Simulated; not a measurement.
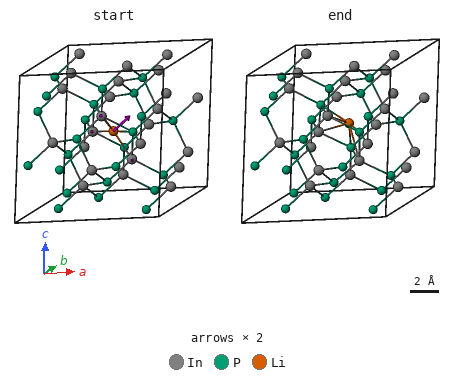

The structure of a defect cell of composition LiIn₂₄P₂₄ before (left) and after (right) a relaxation, at one scale. The purple arrows give the displacements, magnified 2 times.

The picture is a ball-and-stick view of the cell of the calculation (origin shifted), seen slightly off an axis.

Case: Li interstitial, charge +0, atoms relaxed at the host's cell.

The calculation used an electronic-structure code, DFT PBE, scalar-relativistic, plane waves, PAW. (plane-wave cutoff 420 eV; k-point mesh 2 × 2 × 2; occupations gaussian; smearing width 0.01 eV; mesh shifted by (0.5, 0.5, 0.5); collinear spin; atoms relaxed in a fixed cell; force threshold 0.025 eV/Å; at most 45 steps)

Summarise the run.

Answer. The run was cut off at its time limit before it had confirmed the relaxation, so the last structure need not be the relaxed one. The energy falls by 0.753 eV per cell of the calculation in 5 geometry steps. Largest force component: 1.5 eV/Å at the start, 0.19 eV/Å at the end. The largest move is that of the Li atom, 0.90 Å along [1 1 1]. By element the largest moves are Li 0.90 Å, In 0.13 Å, P 0.06 Å. The cell stays as it was. Near-neighbour distances that change, for instance: In–Li 2.478 → 2.928 Å, In–P 2.578 → 2.635 Å, In–P 2.587 → 2.624 Å, In–P 2.578 → 2.610 Å. Bond angles that change, for instance: In–Li–P 177.2° → 137.1°, In–P–Li 151.7° → 174.0°, In–P–Li 98.7° → 78.1°. The program noted that the starting moments weren't kept. Cost: 13 min on 4 threads of Arm Neoverse V1, on a shared host, peak memory 4.6 GiB.
